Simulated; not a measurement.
Run report: Al$_{16}$AsO$_{23}$ (charge +10), field-gradient calculation (part 2 of 2)

Al$_{16}$AsO$_{23}$ (defect cell, 40 atoms in the cell, total charge +10); DFT, PBE, plane waves, PAW, no spin polarisation; cutoff 420 eV, 3×3×3 k-mesh, Fermi–Dirac smearing of 0.01 eV. The structure derives from an entry of the Crystallography Open Database. Some settings of this run were made unusual or wrong on purpose.

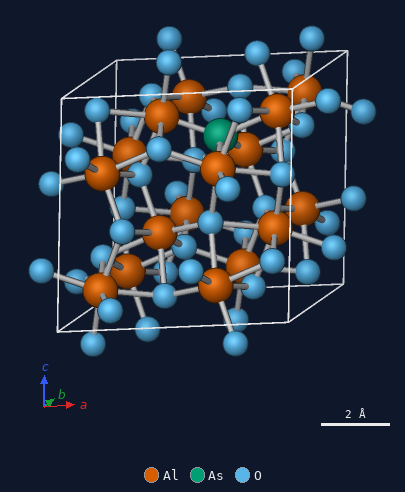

Figure 1. The structure as given in the input (ball-and-stick view of the cell of the calculation, seen slightly off an axis; bonded neighbours outside the cell are drawn too).

**Output, continued**
```
--- PAW observables at the nuclei: V_zz in 10²¹ V/m², potentials from the cell's mean, atoms counted from 1 ---
  atom   1  Al V_zz =    +0.733101   η = 0.0870   by run symmetry: allowed   C_q = +2.5987 MHz
            electrostatic potential = -1232.599350 V   contact ρ = 10077.325246 e/Å³
  atom   2  Al V_zz =    +0.669668   η = 0.0886   by run symmetry: allowed   C_q = +2.3738 MHz
            electrostatic potential = -1232.675558 V   contact ρ = 10077.321116 e/Å³
  atom   3  Al V_zz =    -0.738858   η = 0.9748   by run symmetry: allowed   C_q = -2.6191 MHz
            electrostatic potential = -1232.481389 V   contact ρ = 10079.415710 e/Å³
  atom   4  Al V_zz =    +0.664278   η = 0.4408   by run symmetry: allowed   C_q = +2.3547 MHz
            electrostatic potential = -1232.520707 V   contact ρ = 10077.337039 e/Å³
  atom   5  Al V_zz =    +0.669668   η = 0.0886   by run symmetry: allowed   C_q = +2.3738 MHz
            electrostatic potential = -1232.675558 V   contact ρ = 10077.321116 e/Å³
  atom   6  Al V_zz =    +0.733101   η = 0.0870   by run symmetry: allowed   C_q = +2.5987 MHz
            electrostatic potential = -1232.599350 V   contact ρ = 10077.325246 e/Å³
  atom   7  Al V_zz =    -0.738858   η = 0.9748   by run symmetry: allowed   C_q = -2.6191 MHz
            electrostatic potential = -1232.481389 V   contact ρ = 10079.415710 e/Å³
  atom   8  Al V_zz =    +0.664278   η = 0.4408   by run symmetry: allowed   C_q = +2.3547 MHz
            electrostatic potential = -1232.520707 V   contact ρ = 10077.337039 e/Å³
  atom   9  Al V_zz =    -2.168535   η = 0.3797   by run symmetry: allowed   C_q = -7.6870 MHz
            electrostatic potential = -1232.767293 V   contact ρ = 10081.081447 e/Å³
  atom  10  Al V_zz =    +0.754379   η = 0.7103   by run symmetry: allowed   C_q = +2.6741 MHz
            electrostatic potential = -1232.449865 V   contact ρ = 10077.275989 e/Å³
  atom  11  Al V_zz =    +0.680599   η = 0.2290   by run symmetry: allowed   C_q = +2.4126 MHz
            electrostatic potential = -1232.629922 V   contact ρ = 10077.309421 e/Å³
  atom  12  Al V_zz =    +0.794269   η = 0.3517   by run symmetry: allowed   C_q = +2.8155 MHz
            electrostatic potential = -1232.489336 V   contact ρ = 10077.345634 e/Å³
  atom  13  Al V_zz =    +0.754379   η = 0.7103   by run symmetry: allowed   C_q = +2.6741 MHz
            electrostatic potential = -1232.449865 V   contact ρ = 10077.275989 e/Å³
  atom  14  Al V_zz =    -2.168535   η = 0.3797   by run symmetry: allowed   C_q = -7.6870 MHz
            electrostatic potential = -1232.767293 V   contact ρ = 10081.081447 e/Å³
  atom  15  Al V_zz =    +0.680599   η = 0.2290   by run symmetry: allowed   C_q = +2.4126 MHz
            electrostatic potential = -1232.629922 V   contact ρ = 10077.309421 e/Å³
  atom  16  Al V_zz =    +0.794269   η = 0.3517   by run symmetry: allowed   C_q = +2.8155 MHz
            electrostatic potential = -1232.489336 V   contact ρ = 10077.345634 e/Å³
  atom  17  As V_zz =   +37.667952   η = 0.8460   by run symmetry: allowed   C_q = +283.2610 MHz
            electrostatic potential = -4514.171516 V   contact ρ = 235530.836766 e/Å³
  atom  18  O  V_zz =    +2.586790   η = 0.7545   by run symmetry: allowed   C_q = -1.6000 MHz
            electrostatic potential = -624.922532 V   contact ρ = 2156.704393 e/Å³
  atom  19  O  V_zz =    +3.407043   η = 0.5833   by run symmetry: allowed   C_q = -2.1073 MHz
            electrostatic potential = -625.048397 V   contact ρ = 2156.686344 e/Å³
  atom  20  O  V_zz =    +3.407043   η = 0.5833   by run symmetry: allowed   C_q = -2.1073 MHz
            electrostatic potential = -625.048397 V   contact ρ = 2156.686344 e/Å³
  atom  21  O  V_zz =    +4.716512   η = 0.2202   by run symmetry: allowed   C_q = -2.9173 MHz
            electrostatic potential = -624.855364 V   contact ρ = 2156.800229 e/Å³
  atom  22  O  V_zz =    -2.235737   η = 0.5150   by run symmetry: allowed   C_q = +1.3829 MHz
            electrostatic potential = -625.007126 V   contact ρ = 2156.668657 e/Å³
  atom  23  O  V_zz =    +3.629336   η = 0.2810   by run symmetry: allowed   C_q = -2.2448 MHz
            electrostatic potential = -624.845347 V   contact ρ = 2156.826385 e/Å³
  atom  24  O  V_zz =    +9.072579   η = 0.3848   by run symmetry: allowed   C_q = -5.6116 MHz
            electrostatic potential = -624.616843 V   contact ρ = 2156.990570 e/Å³
  atom  25  O  V_zz =    +3.629336   η = 0.2810   by run symmetry: allowed   C_q = -2.2448 MHz
            electrostatic potential = -624.845347 V   contact ρ = 2156.826385 e/Å³
  atom  26  O  V_zz =    +9.072579   η = 0.3848   by run symmetry: allowed   C_q = -5.6116 MHz
            electrostatic potential = -624.616843 V   contact ρ = 2156.990570 e/Å³
  atom  27  O  V_zz =    -2.235737   η = 0.5150   by run symmetry: allowed   C_q = +1.3829 MHz
            electrostatic potential = -625.007126 V   contact ρ = 2156.668657 e/Å³
  atom  28  O  V_zz =    +4.716512   η = 0.2202   by run symmetry: allowed   C_q = -2.9173 MHz
            electrostatic potential = -624.855364 V   contact ρ = 2156.800229 e/Å³
  atom  29  O  V_zz =    -2.902068   η = 0.7350   by run symmetry: allowed   C_q = +1.7950 MHz
            electrostatic potential = -625.058303 V   contact ρ = 2156.651195 e/Å³
  atom  30  O  V_zz =    +2.718280   η = 0.8757   by run symmetry: allowed   C_q = -1.6813 MHz
            electrostatic potential = -625.155992 V   contact ρ = 2156.536688 e/Å³
  atom  31  O  V_zz =    +7.009694   η = 0.3797   by run symmetry: allowed   C_q = -4.3356 MHz
            electrostatic potential = -624.823285 V   contact ρ = 2156.902178 e/Å³
  atom  32  O  V_zz =    +7.009694   η = 0.3797   by run symmetry: allowed   C_q = -4.3356 MHz
            electrostatic potential = -624.823285 V   contact ρ = 2156.902178 e/Å³
  atom  33  O  V_zz =    +5.950924   η = 0.1585   by run symmetry: allowed   C_q = -3.6808 MHz
            electrostatic potential = -624.744253 V   contact ρ = 2156.865757 e/Å³
  atom  34  O  V_zz =    +3.291918   η = 0.4271   by run symmetry: allowed   C_q = -2.0361 MHz
            electrostatic potential = -625.122816 V   contact ρ = 2156.518566 e/Å³
  atom  35  O  V_zz =    +6.833210   η = 0.4238   by run symmetry: allowed   C_q = -4.2265 MHz
            electrostatic potential = -624.820255 V   contact ρ = 2156.701408 e/Å³
  atom  36  O  V_zz =    +3.227217   η = 0.8746   by run symmetry: allowed   C_q = -1.9961 MHz
            electrostatic potential = -624.985052 V   contact ρ = 2156.824999 e/Å³
  atom  37  O  V_zz =    +6.833210   η = 0.4238   by run symmetry: allowed   C_q = -4.2265 MHz
            electrostatic potential = -624.820255 V   contact ρ = 2156.701408 e/Å³
  atom  38  O  V_zz =    +3.227217   η = 0.8746   by run symmetry: allowed   C_q = -1.9961 MHz
            electrostatic potential = -624.985052 V   contact ρ = 2156.824999 e/Å³
  atom  39  O  V_zz =    +3.291918   η = 0.4271   by run symmetry: allowed   C_q = -2.0361 MHz
            electrostatic potential = -625.122816 V   contact ρ = 2156.518566 e/Å³
  atom  40  O  V_zz =    +5.950924   η = 0.1585   by run symmetry: allowed   C_q = -3.6808 MHz
            electrostatic potential = -624.744253 V   contact ρ = 2156.865757 e/Å³
--- Band table (eV; the first three rows and the last of 10) ---
  k-point 0: bands = ["-28.5407", "-28.4863", "-28.4585", "-28.4372", "-28.4310", "-11.1732", "-10.1465", "-10.0589", "-10.0068", "-9.5799", "-9.4512", "-9.4238", "-9.2542", "-9.2380", "-9.1758", "-9.0821", "-9.0488", "-8.9903", "-8.9308", "-8.7792", "-8.7736", "-8.6799", "-8.6604", "-8.5750", "-8.4660", "-8.3504", "-8.3214", "-8.2360", "-4.9495", "1.0148", "1.4771", "1.7789", "2.1319", "2.2579", "2.3737", "2.4464", "2.6435", "2.6699", "2.7705", "3.1935", "3.2424", "3.4859", "3.5170", "3.5490", "3.5980", "3.6798", "3.7222", "3.8497", "3.9594", "3.9773", "4.0415", "4.1763", "4.2139", "4.2338", "4.3490", "4.4279", "4.5111", "4.7819", "4.7867", "4.8306", "4.9046", "5.1760", "5.4583", "5.5637", "5.5861", "5.6720", "5.7854", "5.8335", "6.1140", "6.1204", "6.3112", "6.3994", "6.4048", "6.4568", "6.4803", "6.5182", "6.5847", "6.6039", "6.6167", "6.6601", "6.7136", "6.7354", "6.8090", "6.9003", "6.9467", "6.9669", "7.0487", "7.0501", "7.1466", "7.1795", "7.1876", "7.3112", "7.4140", "7.4621", "7.5204", "7.6968", "7.7274", "7.7820", "8.0881", "8.2605", "8.4815", "15.0812", "16.5652", "16.7487", "16.8827", "17.1210", "17.4827", "18.2882", "18.3671", "18.4544", "18.5607", "18.6720", "18.6803", "18.7678", "18.8171", "19.0230", "19.4431", "19.5273", "19.6526", "19.7910", "19.8618", "19.8649", "19.9403", "19.9485", "20.0947", "20.2320", "20.2445", "20.4495", "20.6738", "20.7437", "20.7812", "20.9495", "21.1260", "21.2170", "21.4665", "21.5654"]
  k-point 1: bands = ["-28.5407", "-28.4863", "-28.4585", "-28.4372", "-28.4310", "-11.0039", "-10.4896", "-10.0336", "-9.9336", "-9.6451", "-9.5626", "-9.4270", "-9.2819", "-9.1847", "-9.1221", "-9.0601", "-9.0362", "-8.9880", "-8.8515", "-8.7704", "-8.7201", "-8.6718", "-8.5959", "-8.5510", "-8.5007", "-8.3842", "-8.3391", "-8.2331", "-4.9252", "1.1542", "1.4529", "1.8361", "2.0610", "2.2094", "2.2942", "2.4476", "2.6027", "2.6441", "2.8762", "3.0464", "3.1632", "3.2495", "3.2825", "3.3630", "3.4108", "3.4289", "3.6816", "3.7318", "3.9150", "3.9693", "4.1399", "4.1625", "4.1919", "4.4187", "4.5546", "4.6812", "4.6860", "4.8325", "5.0540", "5.1593", "5.3528", "5.4650", "5.5888", "5.6114", "5.6755", "5.7535", "5.8205", "5.9144", "5.9433", "6.0601", "6.1297", "6.2457", "6.2703", "6.3059", "6.3212", "6.4491", "6.5561", "6.6144", "6.6294", "6.7044", "6.7354", "6.7606", "6.7963", "6.9364", "6.9825", "7.0150", "7.0920", "7.1454", "7.1630", "7.2002", "7.2447", "7.2856", "7.3862", "7.4106", "7.4364", "7.5800", "7.6543", "7.6811", "8.0084", "8.2366", "8.3442", "15.7835", "16.6598", "16.8380", "16.9386", "17.1506", "17.2665", "17.6259", "18.4656", "18.5783", "18.5990", "18.6992", "18.7263", "18.8581", "18.9736", "19.0650", "19.1406", "19.4123", "19.4640", "19.5342", "19.5821", "19.6669", "19.8190", "19.8637", "20.1787", "20.2704", "20.3810", "20.4011", "20.6578", "20.7450", "20.8712", "21.0721", "21.2233", "21.3405", "21.5085", "21.6399"]
  k-point 2: bands = ["-28.5407", "-28.4863", "-28.4585", "-28.4372", "-28.4310", "-11.0038", "-10.5251", "-9.9791", "-9.8825", "-9.6161", "-9.5677", "-9.4613", "-9.3254", "-9.2175", "-9.1618", "-9.0994", "-9.0475", "-8.9433", "-8.8625", "-8.7846", "-8.7128", "-8.6349", "-8.5997", "-8.5219", "-8.4676", "-8.3670", "-8.3224", "-8.2788", "-4.9333", "1.2053", "1.4712", "1.8127", "2.1457", "2.2263", "2.2879", "2.4135", "2.6231", "2.7522", "2.9306", "2.9674", "3.0923", "3.1676", "3.2508", "3.3170", "3.3679", "3.4160", "3.4668", "3.7414", "3.9512", "4.0052", "4.0936", "4.1393", "4.2233", "4.4819", "4.5736", "4.6238", "4.7490", "4.8215", "5.1093", "5.2122", "5.3046", "5.4862", "5.5968", "5.6417", "5.6549", "5.7831", "5.8560", "5.9062", "5.9542", "6.1463", "6.1778", "6.2115", "6.2652", "6.3047", "6.4147", "6.4456", "6.5222", "6.5854", "6.6557", "6.6861", "6.7398", "6.8040", "6.8239", "6.8579", "6.9602", "7.0203", "7.0906", "7.1478", "7.1656", "7.1972", "7.2334", "7.3150", "7.3776", "7.4300", "7.5302", "7.5603", "7.6288", "7.7163", "7.7830", "8.1353", "8.4640", "15.7589", "16.6380", "16.7922", "16.9354", "17.1107", "17.2022", "17.7185", "18.4314", "18.5235", "18.5993", "18.7288", "18.7834", "18.8580", "18.9770", "19.0857", "19.1080", "19.2708", "19.3916", "19.5430", "19.6026", "19.7157", "19.8910", "20.0164", "20.1410", "20.3061", "20.4359", "20.5656", "20.6743", "20.8046", "20.8846", "21.1663", "21.2277", "21.3219", "21.4137", "21.5977"]
  k-point 9: bands = ["-28.5407", "-28.4863", "-28.4585", "-28.4372", "-28.4310", "-10.6678", "-10.3206", "-10.2309", "-10.1807", "-9.9113", "-9.7917", "-9.7723", "-9.4439", "-9.0784", "-8.9286", "-8.8827", "-8.8625", "-8.7976", "-8.7550", "-8.6982", "-8.6654", "-8.6457", "-8.6011", "-8.5399", "-8.4683", "-8.4146", "-8.3611", "-8.3183", "-4.8797", "1.1076", "1.3949", "1.7046", "2.0528", "2.1205", "2.2125", "2.3518", "2.4152", "2.5554", "2.7512", "2.8529", "3.0327", "3.0783", "3.1633", "3.2249", "3.6355", "3.8038", "3.8595", "3.9773", "4.0762", "4.1535", "4.2001", "4.2909", "4.3553", "4.4529", "4.6737", "4.7430", "4.8823", "4.9303", "5.0298", "5.0758", "5.2018", "5.5271", "5.6337", "5.6750", "5.7632", "5.7752", "5.8732", "5.9430", "5.9764", "6.0442", "6.0546", "6.1521", "6.1994", "6.2390", "6.2787", "6.3288", "6.4888", "6.5583", "6.5995", "6.6374", "6.7102", "6.7203", "6.7585", "6.8477", "6.9555", "7.0093", "7.0441", "7.1162", "7.1364", "7.2081", "7.3268", "7.3887", "7.4643", "7.4851", "7.5319", "7.5750", "7.6249", "7.6633", "7.8947", "8.0682", "8.4607", "16.5923", "16.7120", "16.7833", "16.9386", "17.1745", "17.4557", "17.6471", "17.8518", "18.0575", "18.3304", "18.4280", "18.6548", "18.7047", "18.9081", "19.0488", "19.2094", "19.4115", "19.5235", "19.6436", "19.7702", "19.9253", "20.0488", "20.1967", "20.3193", "20.3735", "20.5232", "20.6968", "20.7383", "20.8740", "20.9880", "21.0727", "21.1635", "21.2265", "21.3523", "21.4812"]
--- Löwdin populations: 40 sites ---
  site symbol       q [e]
     0     Al      1.5476
     1     Al      1.5388
     2     Al      1.6344
     3     Al      1.5397
     4     Al      1.5388
     5     Al      1.5476
     6     Al      1.6344
     7     Al      1.5397
     8     Al      1.6847
     9     Al      1.5343
    10     Al      1.5372
    11     Al      1.5438
    12     Al      1.5343
    13     Al      1.6847
    14     Al      1.5372
    15     Al      1.5438
    16     As     14.4537
    17      O      6.5252
    18      O      6.5264
    19      O      6.5264
    20      O      6.5317
    21      O      6.5271
    22      O      6.5300
    23      O      6.5409
    24      O      6.5300
    25      O      6.5409
    26      O      6.5271
    27      O      6.5317
    28      O      6.5327
    29      O      6.5354
    30      O      6.5372
    31      O      6.5372
    32      O      6.5349
    33      O      6.5292
    34      O      6.5512
    35      O      6.5161
    36      O      6.5512
    37      O      6.5161
    38      O      6.5292
    39      O      6.5349
  spilling = 0.006190 (of n_electrons = 191.000000)
```

**File populations.tsv**
```
# site	symbol	l	j	q
# orbitals = lowdin
# n_electrons = 191.000000
# spilling = 0.006190
0	Al	0_3S	-	0.431300
0	Al	1_3P	-	1.116301
1	Al	0_3S	-	0.429511
1	Al	1_3P	-	1.109296
2	Al	0_3S	-	0.435135
2	Al	1_3P	-	1.199272
3	Al	0_3S	-	0.430860
3	Al	1_3P	-	1.108880
4	Al	0_3S	-	0.429511
4	Al	1_3P	-	1.109296
5	Al	0_3S	-	0.431300
5	Al	1_3P	-	1.116301
6	Al	0_3S	-	0.435135
6	Al	1_3P	-	1.199272
7	Al	0_3S	-	0.430860
7	Al	1_3P	-	1.108880
8	Al	0_3S	-	0.436136
8	Al	1_3P	-	1.248576
9	Al	0_3S	-	0.428832
9	Al	1_3P	-	1.105472
10	Al	0_3S	-	0.428736
10	Al	1_3P	-	1.108463
11	Al	0_3S	-	0.431649
11	Al	1_3P	-	1.112154
12	Al	0_3S	-	0.428832
12	Al	1_3P	-	1.105472
13	Al	0_3S	-	0.436136
13	Al	1_3P	-	1.248576
14	Al	0_3S	-	0.428736
14	Al	1_3P	-	1.108463
15	Al	0_3S	-	0.431649
15	Al	1_3P	-	1.112154
16	As	0_4S	-	1.347539
16	As	1_4P	-	3.131216
16	As	2_3D	-	9.974969
17	O	0_2S	-	1.624245
17	O	1_2P	-	4.900949
18	O	0_2S	-	1.624314
18	O	1_2P	-	4.902111
19	O	0_2S	-	1.624314
19	O	1_2P	-	4.902111
20	O	0_2S	-	1.626505
20	O	1_2P	-	4.905184
21	O	0_2S	-	1.623908
21	O	1_2P	-	4.903235
22	O	0_2S	-	1.627396
22	O	1_2P	-	4.902596
23	O	0_2S	-	1.632489
23	O	1_2P	-	4.908391
24	O	0_2S	-	1.627396
24	O	1_2P	-	4.902596
25	O	0_2S	-	1.632489
25	O	1_2P	-	4.908391
26	O	0_2S	-	1.623908
26	O	1_2P	-	4.903235
27	O	0_2S	-	1.626505
27	O	1_2P	-	4.905184
28	O	0_2S	-	1.624375
28	O	1_2P	-	4.908302
29	O	0_2S	-	1.622697
29	O	1_2P	-	4.912663
30	O	0_2S	-	1.629939
30	O	1_2P	-	4.907295
31	O	0_2S	-	1.629939
31	O	1_2P	-	4.907295
32	O	0_2S	-	1.628551
32	O	1_2P	-	4.906372
33	O	0_2S	-	1.620661
33	O	1_2P	-	4.908575
34	O	0_2S	-	1.626798
34	O	1_2P	-	4.924395
35	O	0_2S	-	1.625954
35	O	1_2P	-	4.890127
36	O	0_2S	-	1.626798
36	O	1_2P	-	4.924395
37	O	0_2S	-	1.625954
37	O	1_2P	-	4.890127
38	O	0_2S	-	1.620661
38	O	1_2P	-	4.908575
39	O	0_2S	-	1.628551
39	O	1_2P	-	4.906372
```

Run time: the run behind this (40 atoms in its input) took 85 s (wall time) on one thread of Arm Neoverse V2. The command was `dft run input.yaml --threads 1 --pin off --max-ram 3072MiB --backend cpu --events-out ev --progress --plain --runs-dir out`. The host was shared with other jobs. The program was a development build.
